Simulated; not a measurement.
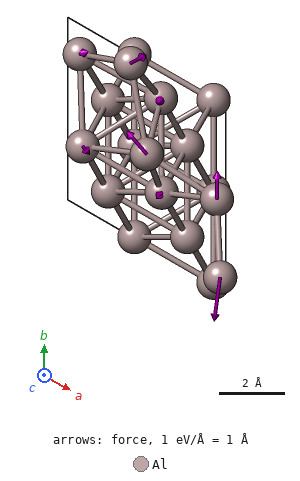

Starting geometry of a slab of composition Al (cut from the Fm-3m phase) with the computed forces as purple arrows. The picture is a ball-and-stick view of the cell of the calculation, outlined in the plane, without the vacuum (origin shifted), seen along the c axis.

Case: upper atoms moved at random (sigma 0.25 Å), then relaxed. The slab is the (1 1 1) face of Al. 8 atoms are held fixed.

All numbers below come from DFT PBEsol, scalar-relativistic, plane waves, PAW. Settings: plane-wave cutoff 420 eV; k-point mesh 6 × 6 × 1; occupations gaussian; smearing width 0.1 eV; no spin polarisation; dipole correction; atoms relaxed in a fixed cell; force threshold 0.02 eV/Å; at most 90 steps.

What follows when this structure is relaxed?

Answer. It isn't relaxed: the largest force vector, on an Al atom, is 1.44 eV/Å. The final displacements follow the starting forces only in part (cosine between the two patterns 0.74). An Al atom moves most: 0.47 Å within the plane. The cell doesn't change. Some distances before and after: Al–Al 3.270 → 2.839 Å, Al–Al 3.254 → 2.845 Å, Al–Al 2.463 → 2.840 Å, Al–Al 3.096 → 2.839 Å. Bond angles that change, for instance: Al–Al–Al 155.6° → 180.0°, Al–Al–Al 157.4° → 180.0°, Al–Al–Al 158.4° → 180.0°. After 4 accepted moves (5 points after the start) the energy has fallen by 0.681 eV per cell of the calculation. Largest force component: 1.3 eV/Å at the start, 0.0042 eV/Å at the end. 1 step only repeated the SCF at the same geometry.

Cost: the PBEsol relaxation behind this (16 atoms in its input) took 73 s of wall time on 2 threads of Intel Xeon 6975P-C (Granite Rapids), with a peak memory of 1 GiB. The command was `dft run input.yaml --threads 2 --pin off --max-ram 5120MiB --backend cpu --events-out ev --progress --plain --runs-dir out`. The host was shared, so the time is rough. The program was a development build.
